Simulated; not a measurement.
# Run report: FeP$_{2}$, band-structure calculation (part 2 of 2)

The same run, continued: FeP$_{2}$ (Pnnm, 6 atoms in the cell); DFT, HSE06, plane waves, PAW, no spin polarisation; cutoff 420 eV, 4×4×6 k-mesh, fixed occupations. The structure derives from a Materials Project entry. The geometry comes from this level: r2SCAN (a point of a series of strains). It belongs to a series of runs on one base structure; here: hydrostatic strain +5.1%.

Geometry of the input (Å; fractional positions):
```
5.1814  0.0000  0.0000
0.0000  5.9224  0.0000
0.0000  0.0000  2.8565
Fe 0.5000  0.5000  0.5000
Fe 0.0000  0.0000  0.0000
P  0.3269  0.8725  0.5000
P  0.6731  0.1275  0.5000
P  0.1731  0.3725  0.0000
P  0.8269  0.6275  0.0000
```

```
hybrid outer 3: dexx = +1.704e-7 eV, tail = 1.81e-9 eV, Δε = 7.15e-4 eV (about 4.73e-5 eV left of the loop's levels), ΔF = 2.32e-4 eV/Å (tail 9.22e-5)
the search or the solves at the SCF's close seem to have found levels that the self-consistency loop had missed (the run counts 2). By its estimate they hold under 1e-12 electrons; where the run keeps them, the occupations were computed again with them
NSCF: frozen V_eff on 11 k-points
hybrid SCF converged: 3 outer / 23 inner (+6 warm-up), last move |dexx| = 1.70e-7 eV, tail = 1.81e-9 eV
Stability not checked: this state was not tested for a lower state beside it, because the functional holds exact exchange (a hybrid, or Hartree-Fock), whose exchange loop this test does not read (fock_operator; see scf.lower_state_search)
Free energy (F): -11983.236923 eV
Frozen-core exchange: fock
Harris-Foulkes:  -11983.236923 eV  (|F-HF|=3.78e-10)
Internal energy: -11983.236923 eV  (E = F + TS)
E sigma→0 (E₀):  -11983.236923 eV
Fermi energy:    10.205801 eV
--- Per-component energies (eV) ---
  E_band       = -658.335469
  E_kinetic    = 983.511378
  E_local      = -6452.067766  (includes V_loc(G=0)·N_el)
  E_nonlocal   = 557.238712
  E_hartree    = 2768.381572
  E_xc         = -390.330760
  E_vxc        = -439.956879  (∫ρ·V_xc dr)
  E_exx        = -177.609323  (= α·E_x^exact, valence–valence)
  E_paw        = -4918.125101  (= ΣΔE_a)
  E_vpaw       = -488.609025  (= ΣTr[D̂ρ^β])
  E_aug_tail   = 0.001761  (compensation charges beyond the density's cutoff)
  E_ewald      = -4353.527350
  E_core_change = -0.710048  (= ΣΔE_core)
  E_smearing   = -0.000000  (= −TS)
  E_closure    = 0.000000  (closes the sum)
  Σ components = -11983.236923   (vs F -11983.236923, Δ=0.00e0)
--- Forces (eV/Å), atoms counted from 1 ---
  atom   1  Fe     0.00000000     0.00000000     0.00000000
  atom   2  Fe    -0.00000000     0.00000000     0.00000000
  atom   3  P      0.02731193     0.22819178     0.00000000
  atom   4  P     -0.02731193    -0.22819178     0.00000000
  atom   5  P     -0.02731193     0.22819178     0.00000000
  atom   6  P      0.02731193    -0.22819178     0.00000000
  max |Σ_I F_I| component: 2.78e-17 eV/Å
--- Stress (GPa, compression-positive) ---
      -27.657010       0.000000       0.000000
        0.000000     -20.566798       0.000000
        0.000000       0.000000     -21.251252
  P = ⅓ Tr σ = -23.1584 GPa (-231.584 kbar)
--- Band table (eV; the first three rows and the last of 36) ---
  k-point 0: bands = ["-81.2309", "-81.2306", "-45.8411", "-45.8410", "-45.7410", "-45.7406", "-45.3293", "-45.3280", "-4.5343", "-2.0112", "-0.2807", "0.1837", "3.9836", "5.1528", "6.2566", "6.3553", "7.5227", "7.7712", "9.0376", "9.0414", "9.1451", "9.2091", "9.3477", "9.3940", "9.4847", "9.8240", "13.3240", "13.3573", "15.2728", "15.5839", "16.1217"]
  k-point 1: bands = ["-81.2293", "-81.2290", "-45.8626", "-45.8624", "-45.7397", "-45.7393", "-45.3280", "-45.3268", "-4.0393", "-1.5945", "0.1225", "0.5474", "4.5125", "5.5862", "6.1851", "6.7672", "7.4659", "7.9880", "8.2508", "8.7821", "9.1098", "9.1546", "9.2030", "9.2443", "9.3288", "9.7278", "11.8632", "13.1117", "13.3552", "14.6091", "15.3079"]
  k-point 2: bands = ["-81.2261", "-81.2259", "-45.9055", "-45.9051", "-45.7370", "-45.7367", "-45.3252", "-45.3245", "-2.6292", "-0.6100", "1.1908", "1.4699", "5.2202", "5.9192", "5.9227", "6.5838", "6.8228", "7.1045", "7.9277", "8.1635", "8.4908", "8.7604", "8.9907", "9.1906", "9.1995", "9.6618", "11.8870", "12.0449", "13.0854", "13.2660", "13.3804"]
  k-point 35: bands = ["-81.2244", "-81.2244", "-45.9264", "-45.9264", "-45.7346", "-45.7346", "-45.3239", "-45.3239", "-0.5900", "-0.5900", "2.0238", "2.0238", "4.3133", "4.3133", "4.9824", "4.9824", "7.2092", "7.2092", "8.0311", "8.0311", "8.4410", "8.4410", "8.9197", "8.9197", "10.1980", "10.1980", "12.5044", "12.5044", "14.0347", "14.0347", "15.1641"]
```

## File bands.tsv
```
# k_distance	band_0	band_1	band_2	band_3	band_4	band_5	band_6	band_7	band_8	band_9	band_10	band_11	band_12	band_13	band_14	band_15	band_16	band_17	band_18	band_19	band_20	band_21	band_22	band_23	band_24	band_25	band_26	band_27	band_28	band_29	band_30
# fermi_ev = 10.205801
# lock_threshold_ev = 1e-6
# [0, 0, 0] at k_distance = 0.000000
# [0.5, 0, 0] at k_distance = 0.606325
# [0.5, 0.5, 0] at k_distance = 1.136783
# [0, 0.5, 0] at k_distance = 1.743108
# [0, 0, 0.5] at k_distance = 2.964155
# [0.5, 0, 0.5] at k_distance = 3.570480
# [0.5, 0.5, 0.5] at k_distance = 4.100938
# [0, 0.5, 0.5] at k_distance = 4.707263
# [0, 0.25, 0.3] at k_distance = 5.220953
# [0, 0.4375, 0.192708] at k_distance = 5.529605
# [0, 0, 0.276042] at k_distance = 6.028640
# levels_relative_to = fermi_ev
# free_energy_ev = -11983.236923
# largest_residual_norms_ev = 1.103e-4 7.385e-5 2.342e-4 2.343e-4 2.247e-4 2.291e-4 2.543e-4 3.252e-4 2.202e-4 2.620e-4 8.859e-4 8.872e-4 6.800e-4 1.374e-3 6.244e-4 1.929e-3 1.252e-3 1.254e-3 1.823e-3 1.824e-3 1.342e-3 1.225e-3 1.108e-3 5.209e-4 9.437e-4 7.417e-4 1.710e-3 1.158e-3 9.298e-4 8.238e-4 9.286e-4
0.000000	-91.436747	-91.436401	-56.046915	-56.046850	-55.946821	-55.946414	-55.535082	-55.533774	-14.740103	-12.217027	-10.486500	-10.022051	-6.222204	-5.052973	-3.949198	-3.850510	-2.683093	-2.434593	-1.168211	-1.164400	-1.060701	-0.996689	-0.858124	-0.811776	-0.721066	-0.381809	3.118245	3.151499	5.067014	5.378068	5.915945
0.606325	-91.436559	-91.436559	-56.046930	-56.046930	-55.947016	-55.947016	-55.534356	-55.534356	-13.522997	-13.522997	-10.569035	-10.569035	-6.394332	-6.394332	-2.390639	-2.390639	-1.732689	-1.732689	-1.178845	-1.178845	-1.095580	-1.095580	-0.965927	-0.965927	-0.692245	-0.692245	4.609067	4.609067	4.922583	4.922583	5.022619
1.136783	-91.436544	-91.436544	-56.046948	-56.046948	-55.947030	-55.947030	-55.534783	-55.534783	-13.163877	-13.163877	-11.490613	-11.490613	-4.579381	-4.579381	-3.342235	-3.342235	-1.938939	-1.938939	-1.309211	-1.309211	-1.042355	-1.042355	-0.827568	-0.827568	-0.630588	-0.630588	2.943214	2.943214	5.613744	5.613744	5.688348
1.743108	-91.436568	-91.436568	-56.046892	-56.046892	-55.946590	-55.946590	-55.534834	-55.534834	-13.816965	-13.816965	-9.880977	-9.880977	-6.037549	-6.037549	-3.492137	-3.492137	-2.233316	-2.233316	-1.055054	-1.055054	-0.988144	-0.988144	-0.733356	-0.733356	-0.554322	-0.554322	3.812715	3.812715	4.115528	4.115528	4.146855
2.964155	-91.430213	-91.430213	-56.132398	-56.132398	-55.941187	-55.941187	-55.529369	-55.529369	-11.004704	-11.004704	-8.136268	-8.136268	-5.785788	-5.785788	-4.257623	-4.257623	-2.677818	-2.677818	-2.121635	-2.121635	-1.981680	-1.981680	-1.319930	-1.319930	-0.884254	-0.884254	1.972425	1.972425	3.494520	3.494520	3.612010
3.570480	-91.430229	-91.430229	-56.132280	-56.132280	-55.940431	-55.940431	-55.529281	-55.529281	-10.943809	-10.943809	-8.149058	-8.149058	-4.890171	-4.890171	-4.851934	-4.851934	-3.377602	-3.377602	-2.915617	-2.915617	-2.031828	-2.031828	-1.338556	-1.338556	-0.820438	-0.820438	2.475812	2.475812	3.057228	3.057228	5.520891
4.100938	-91.430218	-91.430218	-56.132156	-56.132156	-55.940445	-55.940445	-55.529726	-55.529726	-10.795789	-10.795789	-8.181953	-8.181953	-5.892542	-5.892542	-5.223425	-5.223425	-2.996581	-2.996581	-2.174665	-2.174665	-1.764793	-1.764793	-1.286141	-1.286141	-0.007763	-0.007763	2.298554	2.298554	3.828882	3.828882	4.958264
4.707263	-91.430196	-91.430196	-56.132328	-56.132328	-55.941132	-55.941132	-55.529784	-55.529784	-10.786317	-10.786317	-8.581435	-8.581435	-6.151779	-6.151779	-3.192766	-3.192766	-2.920192	-2.920192	-2.512432	-2.512432	-2.017577	-2.017577	-1.466472	-1.466472	0.000000	0.000000	1.931106	1.931106	2.508120	2.508120	3.751726
5.220953	-91.432502	-91.432320	-56.103103	-56.102781	-55.943255	-55.943065	-55.531653	-55.531057	-12.954310	-11.493673	-9.072886	-8.901966	-5.020586	-4.265611	-4.067253	-3.414941	-3.284245	-3.187908	-2.410404	-2.023913	-1.404214	-1.399962	-1.087508	-1.069177	-0.465974	-0.375070	1.640092	1.775580	3.115386	3.362484	3.528466
5.529605	-91.434544	-91.434482	-56.074694	-56.074649	-55.944971	-55.944898	-55.533337	-55.533106	-13.381749	-12.962912	-9.441936	-9.418553	-5.614075	-5.298156	-3.330075	-2.940842	-2.685918	-2.375564	-1.960684	-1.776981	-1.199482	-1.145341	-0.968678	-0.940997	-0.328929	-0.178330	1.879556	2.038750	3.853342	4.058306	4.657893
6.028640	-91.433020	-91.432752	-56.096925	-56.096490	-55.943736	-55.943437	-55.531985	-55.531063	-13.409478	-11.163682	-9.430954	-9.086074	-4.851487	-4.175930	-4.063447	-3.762927	-3.133119	-2.884799	-2.024330	-1.992828	-1.736660	-1.304718	-1.141539	-0.911359	-0.903688	-0.505942	1.541405	1.925883	3.155077	3.205167	3.322428
```

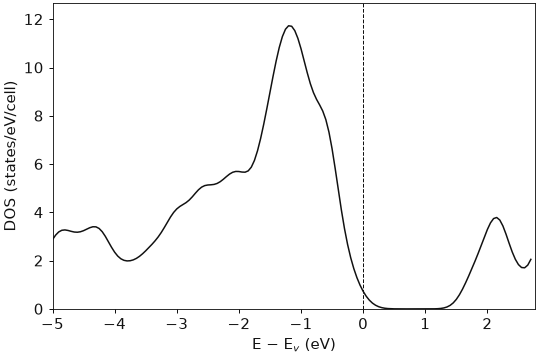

Fig. 1: Density of states (the curve is built from the levels of the k mesh with Gaussians 0.4 eV wide, which also blur the band edges), with energies from the valence-band top. There is a gap of 1.66 eV on the k-point mesh. Small ripples come from the finite k-point mesh.

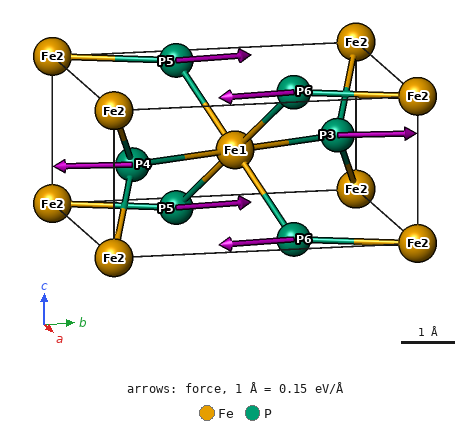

Fig. 2: Forces on the atoms as pink arrows (ball-and-stick view of the cell of the calculation, seen slightly off an axis; atoms are numbered from 1 in the order of the input). The largest act on all 4 P atoms (0.23 eV/Å). The geometry is not a stationary point of this energy.

## Key numbers

| quantity | value |
| --- | --- |
| outcome | converged |
| space group (tolerance 0.01 Å) | Pnnm (58) |
| electrons treated | 52 |
| free energy | −11983.2369 eV |
| Fermi energy | 10.206 eV |
| gap on the k-point mesh | 1.66 eV |
| pressure | −23.16 GPa |
| largest force (length of the vector) | 0.230 eV/Å |
| wall time | 2.3 min (CPU time 8.1 min) |
| peak memory | 2.6 GiB |

## Remarks

Warnings of the run: the exchange loop's threshold is looser than advised for the stress; the SCF threshold is looser than advised for the printed stress. The cell is under a tension of 23 GPa at this level, so it is not at its volume of zero pressure.

Hardware used: 4 threads of Arm Neoverse V2. The host was shared, and the program was a development build.
